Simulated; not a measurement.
A series of calculations on CrB2

**1. Vibrations**

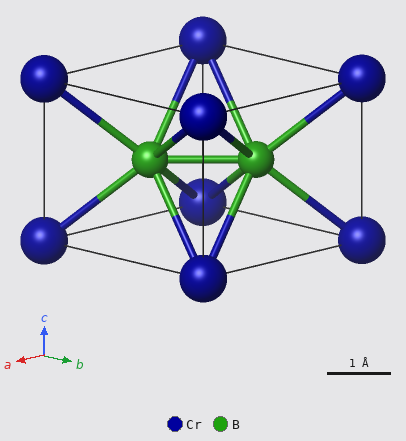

Normal modes of crystalline CrB2 relaxed at 2 GPa, space group P6/mmm (No. 191), at the zone centre. A ball-and-stick model of the cell of the calculation, seen from a free direction.

All numbers below come from an electronic-structure code, DFT LDA, scalar-relativistic, plane waves, PAW.

The input:
```yaml
crystal:
  lattice:
    - [2.9416025938, 0.0, 0.0]
    - [-1.4708012969, 2.5475025741, 0.0]
    - [0.0, 0.0, 2.8538664798]
  atoms:
    - { symbol: Cr, position: [0.0, 0.0, 0.0] }
    - { symbol: B, position: [0.3333333333, 0.6666666667, 0.5] }
    - { symbol: B, position: [0.6666666667, 0.3333333333, 0.5] }
basis:
  ecutwfc: 420
kpoints:
  mp_grid: { grid: [18, 18, 14] }
hamiltonian:
  xc: lda
scf:
  occupations: { method: fermi_dirac, width: 0.15 }
output:
  eigenvalues: true
phonons:
  method: dfpt
  eigenvectors: true
```

Run as
```bash
dft run input.yaml --threads 1 --pin off --max-ram 3072MiB --backend cpu --events-out ev --progress --plain --runs-dir out
```

The frequencies depend somewhat on the k-mesh and the smearing.

Which optical modes does it have, at what frequencies, and is it stable there?

Answer. The calculation's cell holds 3 atoms, so there are 6 optical modes, in 4 levels. The optical modes span E₁u + A₂u + B₁g + E₂g. No level is unstable.

```
level  symmetry  frequency (cm⁻¹)         activity
    1       E₁u               447  infrared-active
    2       A₂u               458  infrared-active
    3       B₁g               559           silent
    4       E₂g               955     Raman-active
```

In this calculation the crystal has no gap, so free carriers would screen its infrared response.

The displacement patterns (one member of each degenerate set):

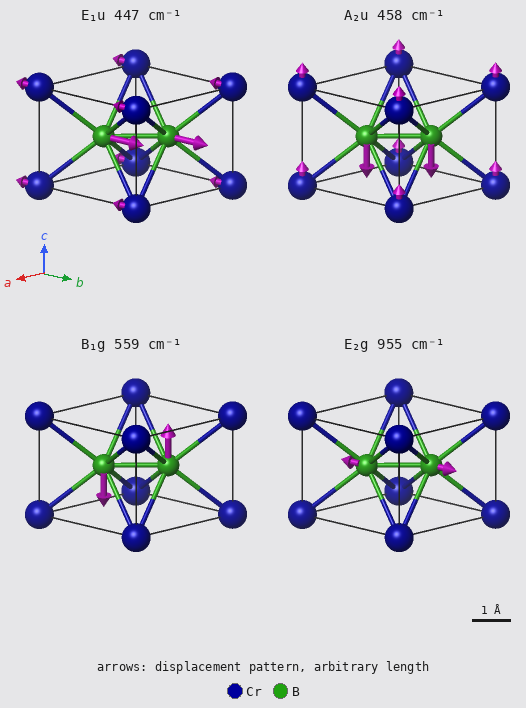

Limits of the set-up: an element that often carries a moment was run without spin polarisation.

**2. One mode**

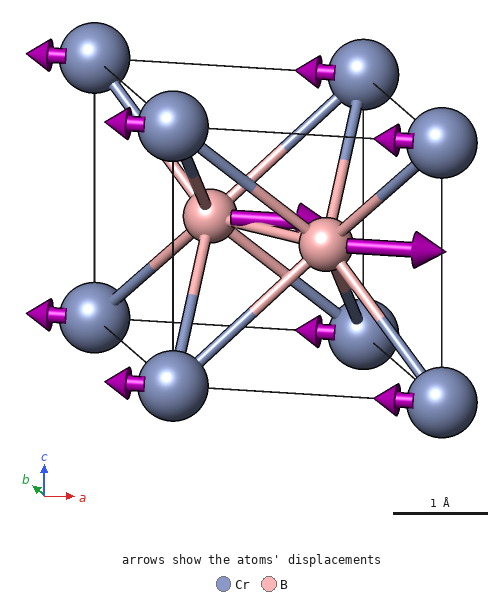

One vibrational mode of a crystal of CrB$_{2}$ at the zone centre. The purple arrows are the displacements of the atoms (eigenvector over the root of the mass), of arbitrary overall length and sign. Style: ball-and-stick. Shown: the cell of the calculation, slightly off an axis.

Computed with DFT LDA, scalar-relativistic, plane waves, PAW.

Input file:
```yaml
crystal:
  lattice:
    - [2.9461135853, 0.0, 0.0]
    - [-1.4730567926, 2.5514092073, 0.0]
    - [0.0, 0.0, 2.8630350355]
  atoms:
    - { symbol: Cr, position: [0.0, 0.0, 0.0] }
    - { symbol: B, position: [0.3333333333, 0.6666666667, 0.5] }
    - { symbol: B, position: [0.6666666667, 0.3333333333, 0.5] }
basis:
  ecutwfc: 420
kpoints:
  mp_grid: { grid: [18, 18, 14] }
hamiltonian:
  xc: lda
scf:
  occupations: { method: fermi_dirac, width: 0.15 }
output:
  eigenvalues: true
phonons:
  method: dfpt
  eigenvectors: true
```

Launched with:
```bash
dft run input.yaml --threads 1 --pin off --max-ram 3072MiB --backend cpu --events-out ev --progress --plain --runs-dir out
```

The frequencies depend somewhat on the k-mesh and the smearing.

Q: Give the symmetry, activity and frequency of this mode.

A: This is the E₁u mode (doubly degenerate; one member of the set is drawn) at 441 cm⁻¹, the lowest optical level, infrared-active by symmetry. The B sublattice moves against the Cr sublattice, along a; the kinetic energy is shared as B 71 %, Cr 29 %. In this calculation the crystal has no gap, so free carriers would screen its infrared response.

Limits of the set-up: an element that often carries a moment was run without spin polarisation.

**3. Softest mode**

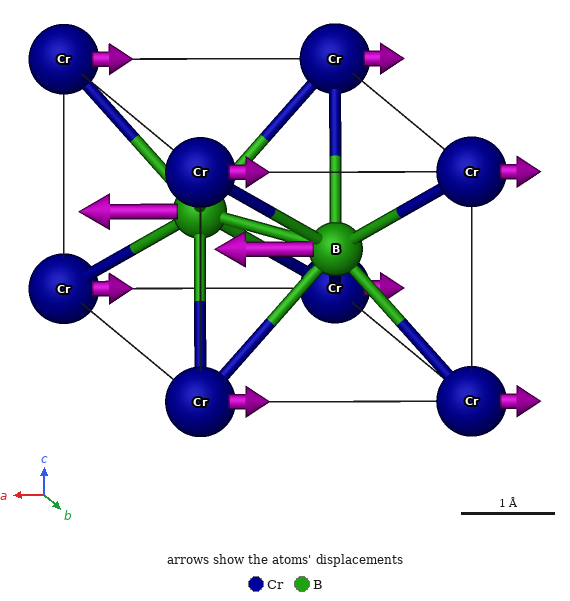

The lowest optical mode of crystalline CrB2 at 0.98 times its rest volume, space group P6/mmm (No. 191), at the zone centre. The purple arrows give the relative displacements of the atoms. The picture is a ball-and-stick view of the cell of the calculation, seen from a free direction.

All numbers below come from DFT LDA, scalar-relativistic, plane waves, PAW. Set-up: plane-wave cutoff 420 eV; k-point mesh 18 × 18 × 14; occupations fermi dirac; smearing width 0.15 eV; no spin polarisation.

The frequencies depend somewhat on the k-mesh and the smearing.

Question: Is this crystal at a minimum with respect to the drawn distortion?

Answer: Yes: this softest mode has a real frequency, and so have all others here. That speaks for this wave vector alone: the rest of the zone isn't judged here. This is the E₁u mode (doubly degenerate; one member of the set is drawn) at 459 cm⁻¹, the lowest optical level, infrared-active by symmetry. The B sublattice moves against the Cr sublattice, along a; the kinetic energy is shared as B 71 %, Cr 29 %. In this calculation the crystal has no gap, so free carriers would screen its infrared response.

Limits of the set-up: an element that often carries a moment was run without spin polarisation.

**4. Softest mode**

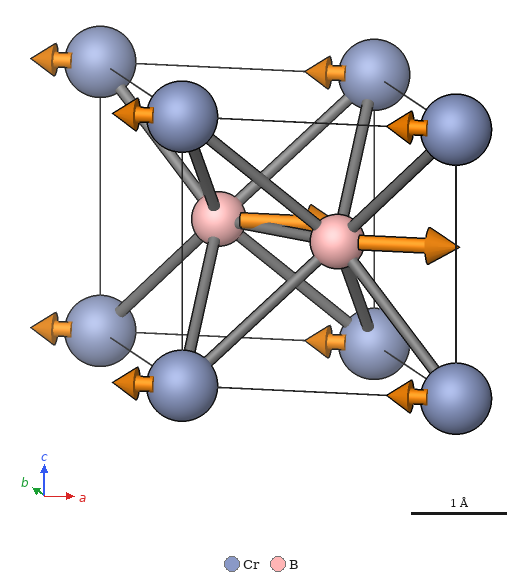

The lowest optical mode of solid CrB₂ at 1.02 times its rest volume, space group P6/mmm (No. 191), at the zone centre. The orange arrows give the relative displacements of the atoms. Style: ball-and-stick. Shown: the cell of the calculation, slightly off an axis.

Theory: DFT LDA, scalar-relativistic, plane waves, PAW.

Input file:
```yaml
crystal:
  lattice:
    - [2.9602080952, 0.0, 0.0]
    - [-1.4801040476, 2.563615411, 0.0]
    - [0.0, 0.0, 2.8925529914]
  atoms:
    - { symbol: Cr, position: [0.0, 0.0, 0.0] }
    - { symbol: B, position: [0.3333333333, 0.6666666667, 0.5] }
    - { symbol: B, position: [0.6666666667, 0.3333333333, 0.5] }
basis:
  ecutwfc: 420
kpoints:
  mp_grid: { grid: [18, 18, 14] }
hamiltonian:
  xc: lda
scf:
  occupations: { method: fermi_dirac, width: 0.15 }
output:
  eigenvalues: true
phonons:
  method: dfpt
  eigenvectors: true
```

Command:
```bash
dft run input.yaml --threads 1 --pin off --max-ram 3072MiB --backend cpu --events-out ev --progress --plain --runs-dir out
```

The frequencies depend somewhat on the k-mesh and the smearing.

> Is this crystal at a minimum with respect to the drawn distortion?

Yes: this softest mode has a real frequency, and so have all others here. That speaks for this wave vector alone: the rest of the zone isn't judged here. This is the E₁u mode (doubly degenerate; one member of the set is drawn) at 424 cm⁻¹, the lowest optical level, infrared-active by symmetry. The B sublattice moves against the Cr sublattice, along a; the kinetic energy is shared as B 71 %, Cr 29 %. In this calculation the crystal has no gap, so free carriers would screen its infrared response.

Limits of the set-up: an element that often carries a moment was run without spin polarisation.

Run times: 4 timed runs behind this (LDA phonon) needed 68 s to 2.5 min of wall time each, on one thread of Arm Neoverse N1 or Arm Neoverse V2. The hosts were shared, so the times are rough. The program was a development build.
